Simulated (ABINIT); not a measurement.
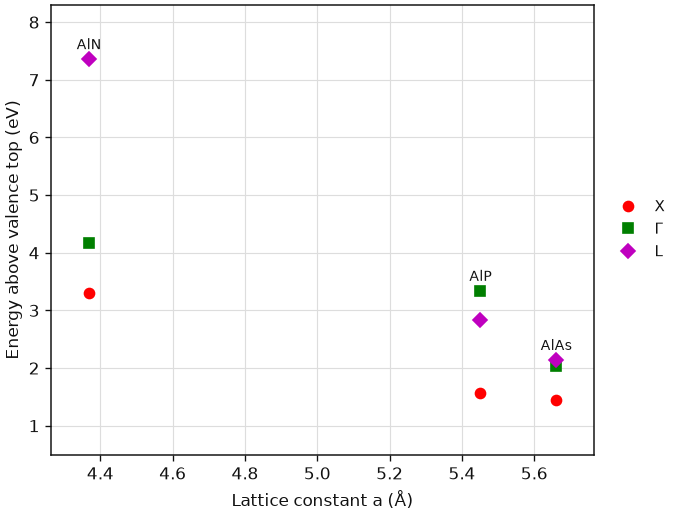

Lowest conduction level at each named k point, counted from the valence-band top at Γ, for three zincblende crystals against the lattice constant, each in its database cell. All by ABINIT with PBE, without spin-orbit coupling, no moments; potentials: JTH PAW PBE v2.0.

How does the value at Γ change from N to As?

AlN 4.18, AlP 3.34 and AlAs 2.04 eV: it falls at each step to the heavier element.

With the valence top at Γ, which of these have their lowest conduction level there too?

Not one of them; AlN has it at X, AlP has it at X and AlAs has it at X.

| compound | a (Å) | k mesh | X (eV) | Γ (eV) | L (eV) |
| --- | --- | --- | --- | --- | --- |
| AlN | 4.368 | 10×10×10 | 3.30 | 4.18 | 7.36 |
| AlP | 5.451 | 8×8×8 | 1.57 | 3.34 | 2.83 |
| AlAs | 5.661 | 8×8×8 | 1.44 | 2.04 | 2.14 |

LDA, GGA and most meta-GGA functionals understate gaps. The usual form of AlN is wurtzite. AlAs: spin-orbit coupling is left out, which matters for As. The cells aren't all at rest for this functional, so they lie at different pressures.

Cost: 3 timed runs behind this (PBE single point; inputs of 2 atoms) took 9.1 to 28 s of wall time each, on one thread of various Arm Neoverse and Intel Xeon processors. Launch command: `abinit run.abi > log 2>&1`. The hosts were shared with other jobs, which can slow a run.
